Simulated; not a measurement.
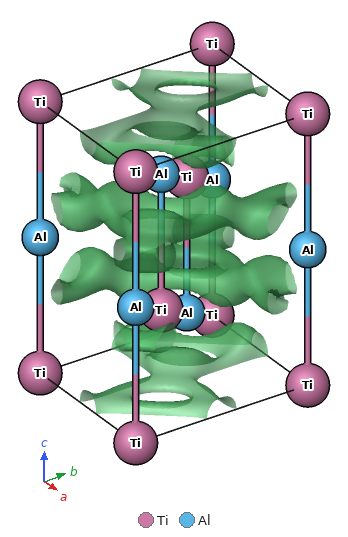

Figure. TiAl. Isosurface of the ELF at 0.65 (green), seen slightly off an axis. Only the valence region is drawn (cores and ρ < 0.01 e/Å³ removed). Sticks mark near contacts.

Space group R-3m; a cell that goes back to a database of computed crystals (as listed there, or changed since), not necessarily the ambient phase; computed pressure about 3 GPa in this cell; computed without spin polarisation.

Method: DFT r2SCAN, scalar-relativistic, plane waves, PAW.

```xyz
6
Lattice="3.3560 -3.3560 0.0000 0.0000 3.3560 -3.3560 2.8526 2.8526 2.8526" Properties=species:S:1:pos:R:3 pbc="T T T"
Ti    0.0000    0.0000    0.0000
Ti    3.1882   -0.1678   -0.1678
Ti    3.0204    3.0205   -0.3356
Al    1.5941    1.5941   -1.7619
Al    1.4263    1.4263    1.4263
Al    4.6145    1.2585    1.2585
```

Q: Where are the electrons localised?

A: The ELF exceeds this value in sheets that run through the cell in two directions, counted in one cell of 6 atoms. Regions shared between cells count once.

Values along some short contacts:
Ti–Al (2.47 Å): the ELF is about 0.35 at the midpoint.

Q: Metal or insulator at this level of theory?

A: It is metallic or semimetallic at this level of theory: no gap opens.

A run of the r2SCAN single point behind this (2 atoms in its input) took 47 s (wall time) on one thread of Intel Xeon at 2.5 GHz (Skylake/Cascade Lake), with a peak memory of 0.53 GiB. Launch command: `dft run input.yaml --threads 1 --pin off --max-ram 2560MiB --backend cpu --events-out ev --progress --plain --runs-dir out`. The host was shared with other jobs. The program was a development build.
